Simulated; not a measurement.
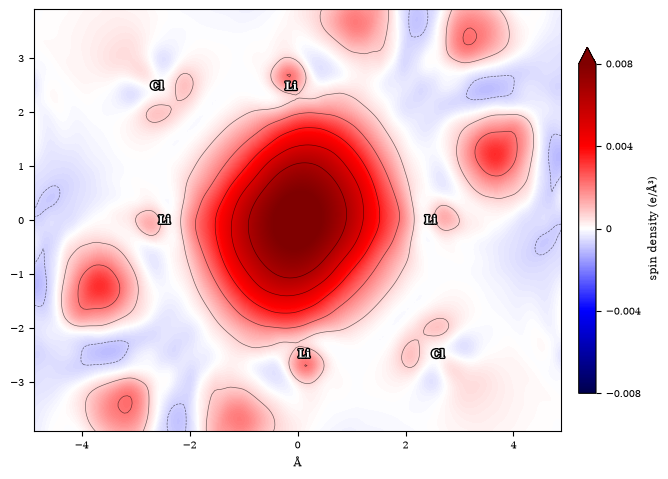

The picture shows: A chlorine vacancy in Li4NCl (48-site supercell, charge +2 at the neutral defect's positions). Spin density (up less down): a map on a plane through the defect site (centre) and two of its neighbours; periodic copies of the defect may show near the edges.

Host space group R-3m; k mesh 2×2×1, Gaussian smearing of 0.05 eV; spin-polarised; the charge is compensated by a uniform background, with no correction for the cell's size. The host cell comes from a database of computed structures, not from a measurement. Periodic copies of the defect are only 7.2 Å apart, so its states may overlap. The defect started at one place with small seeded moments; other sites and spin states weren't tried.

Computed with DFT PBE, scalar-relativistic, plane waves, PAW.

In a PAW calculation such maps are meaningful between the atoms, not at the nuclei.

What does the spin density show?

The supercell carries 1.0 μB.
- The unpaired spin is spread over eight of the cell's eight N atoms, so it isn't localised in this cell: under 10 % lies on the six atoms within 2.5 Å of the site, out of 47. The largest shares are on two N atoms 6.4 Å from the site (30 % together), two N atoms 5.3 Å from the site (25 % together), two N atoms 3.9 Å from the site (20 % together) and two N atoms 3.9 Å from the site (15 % together).
- Shares are sums over atomic cells sized by the Bader volumes.

Time and hardware: 3 timed runs behind this (inputs of 47 to 48 atoms) took 3.7 to 96 s of wall time each, on 4 threads of Intel Xeon 6985P-C (Granite Rapids). Launch command: `dft run input.yaml --threads 4 --pin off --max-ram 10240MiB --backend cpu --events-out ev --progress --plain --runs-dir out`. The machines were shared, so the times are rough. The program was a development build.
